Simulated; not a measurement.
**LaTiNO2: densities and their changes**

Space group Pmma; the calculation finds a residual pressure of about −3 GPa at this fixed cell. The cell comes from a database of computed structures, not from a measurement.

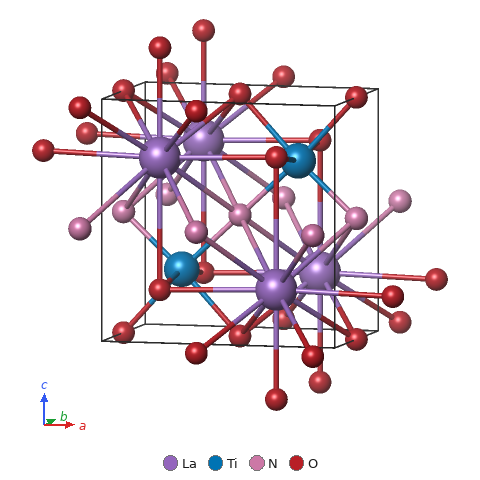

The conventional cell.

Input file:

```
crystal:
  lattice:
    - [5.641298, 0.0, 0.0]
    - [0.0, 3.880605, 0.0]
    - [0.0, 0.0, 5.690486]
  atoms:
    - { symbol: La, position: [0.25, 0.0, 0.765721] }
    - { symbol: La, position: [0.75, 0.0, 0.234279] }
    - { symbol: Ti, position: [0.25, 0.5, 0.26918] }
    - { symbol: Ti, position: [0.75, 0.5, 0.73082] }
    - { symbol: "N", position: [0.0, 0.5, 0.5] }
    - { symbol: "N", position: [0.5, 0.5, 0.5] }
    - { symbol: O, position: [0.0, 0.5, 0.0] }
    - { symbol: O, position: [0.5, 0.5, 0.0] }
    - { symbol: O, position: [0.75, 0.0, 0.780552] }
    - { symbol: O, position: [0.25, 0.0, 0.219448] }
basis:
  ecutwfc: 500
  fft_grid_basis: typed
kpoints:
  mp_grid: { grid: [6, 6, 6] }
hamiltonian:
  xc: r2scan
  pseudopotentials: { kind: paw }
scf:
  occupations: { method: gaussian, width: 0.05 }
output:
  forces: true
  stress: true
  eigenvalues: true
  bader: true
  write_density: true
  volumetric_format: npy
  elf: true
```

Launched as:

```sh
dft run input.yaml --threads 2 --pin off --max-ram 4096MiB --backend cpu --events-out ev --progress --plain --runs-dir out
```

The picture shows the conventional cell (a = 5.64 Å, b = 3.88 Å, c = 5.69 Å, α = 90.00°, β = 90.00°, γ = 90.00°).

Theory: DFT r2SCAN, scalar-relativistic, plane waves, PAW.

Core electrons are frozen (PAW), so the maps are meaningful between the atoms, not at the nuclei.

### 1. Bonding charge

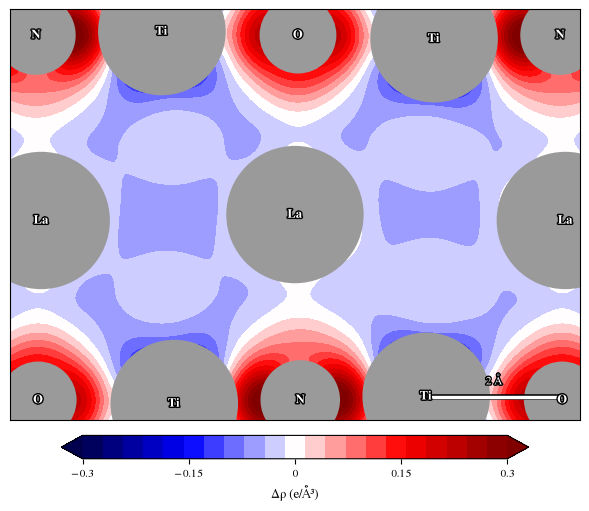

*Deformation density (self-consistent density less superposed neutral spherical atoms): a map on the (111) plane of the conventional cell, with grey discs over the atomic cores. Cores are masked to 1.0 Å (La), 1.0 Å (Ti), 0.6 Å (N) and 0.6 Å (O).*

> Read the map: where is density gained and where lost?

N–Ti (1.93 Å): Δρ is +0.18 e/Å³ at the midpoint (inside or at the edge of a masked core, so read it with care). O–Ti (1.96 Å): Δρ is +0.08 e/Å³ at the midpoint (inside or at the edge of a masked core, so read it with care) (this contact isn't in the plane drawn). La–O (2.58 Å): Δρ is about zero at the midpoint, so little or no bond charge builds up halfway (this contact isn't in the plane drawn). La–N (2.84 Å): Δρ is about zero at the midpoint, so little or no bond charge builds up halfway. Over the whole cell, outside the masked cores, the largest gain lies at the edge of the masked core of N, and the largest loss lies at the edge of the masked core of Ti. The rearranged charge, half the integral of |Δρ|, is about 0.30 e an atom. Bader charges: La +2.10, Ti +2.21, N −1.62 and O −1.35 e.

### 2. States by energy

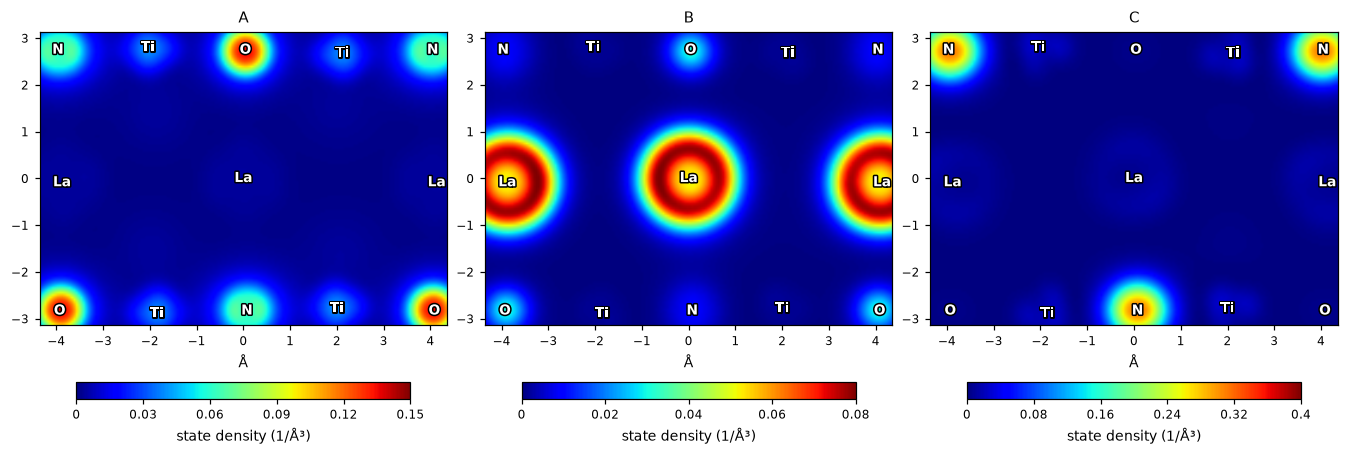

LaTiNO2: densities of the states in three energy windows, on the (111) plane of the conventional cell.

> The windows, about the valence-band maximum, are −17.1 to −15.7 eV, −13.5 to −12.9 eV and −6.1 to 0.0 eV. Which panel shows which?

Panel A: −6.1 to 0.0 eV, the whole upper valence band, mainly O 2p (55 %), N 2p (20 %) and Ti 3d (10 %).
Panel B: −17.1 to −15.7 eV, a separate group of bands (semicore or deep states), mainly La 5p (85 %).
Panel C: −13.5 to −12.9 eV, a separate group of bands (semicore or deep states), mainly N 2s (70 %) and La 5p (10 %).
The characters are Löwdin shares on a minimal set of atomic orbitals.

### 3. Change of volume

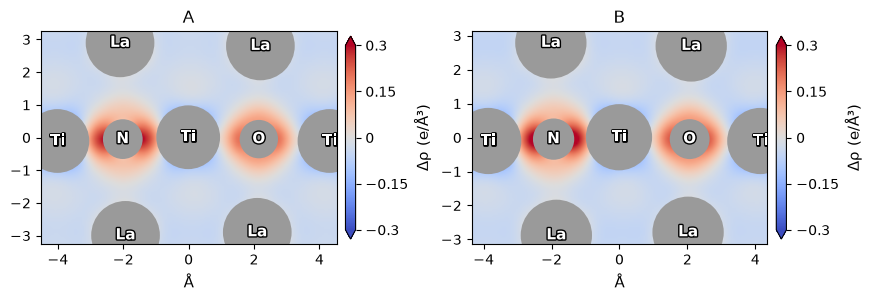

LaTiNO2: deformation density on the (111) plane of the conventional cell at two volumes, with the same fractional coordinates and one colour scale. Grey discs cover the cores.

> Which panel is the larger cell, by how much, and what changes?

A is the larger cell: A has 112 % of the volume of B.
- The pressure is −3 GPa in B and −20 GPa in A.
- Bader charges in B: La +2.10, Ti +2.21, N −1.62 and O −1.35 e; in A: La +2.13, Ti +2.21, N −1.63 and O −1.36 e.
- The rearranged charge is 0.30 e an atom in B and 0.31 e in A.
- The scaled cell isn't relaxed: forces reach 0.5 eV/Å.

### 4. Moving an atom

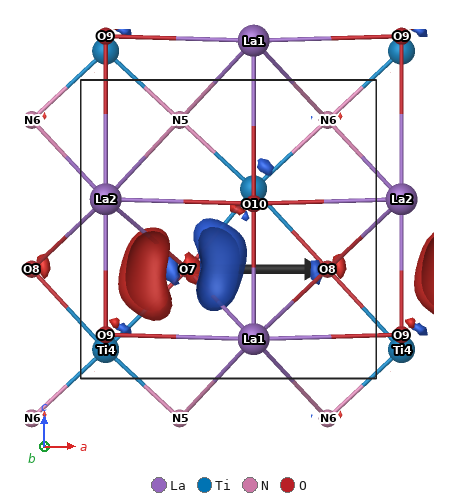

*O7 was moved by 0.15 Å along [1 0 0] in the axes of the cell drawn (arrow, not to scale). Change of the density less the rigid motion of the neutral atom's own density: blue surfaces at +0.02 and red ones at −0.02 e/Å³, in the cell of the calculation (origin moved) seen along the b axis.*

> Describe the electronic response.

About 0.18 e is rearranged in the cell. Outside the cores the largest gain, 0.08 e/Å³, lies 0.7 Å from an oxygen nucleus and 1.3 Å from a titanium one, and the largest loss, 0.07 e/Å³, lies 0.8 Å from an oxygen nucleus and 1.4 Å from a titanium one.

> What restoring force does the calculation give for this move?

The force on it changes by 1.31 eV/Å along the move, against it: a stiffness of about 8.8 eV/Å² for this sublattice shift.

### 5. Putting it together

The two pressures give a mean stiffness −ΔP/Δln V of about 153 GPa over this range, with the atoms held at their fractional positions.

Run times: 2.2 min (base cell), 55 s (state densities), 2.5 min (scaled cell) and 3.3 min (moved atom), on 2 threads of Arm Neoverse N1 (shared host).
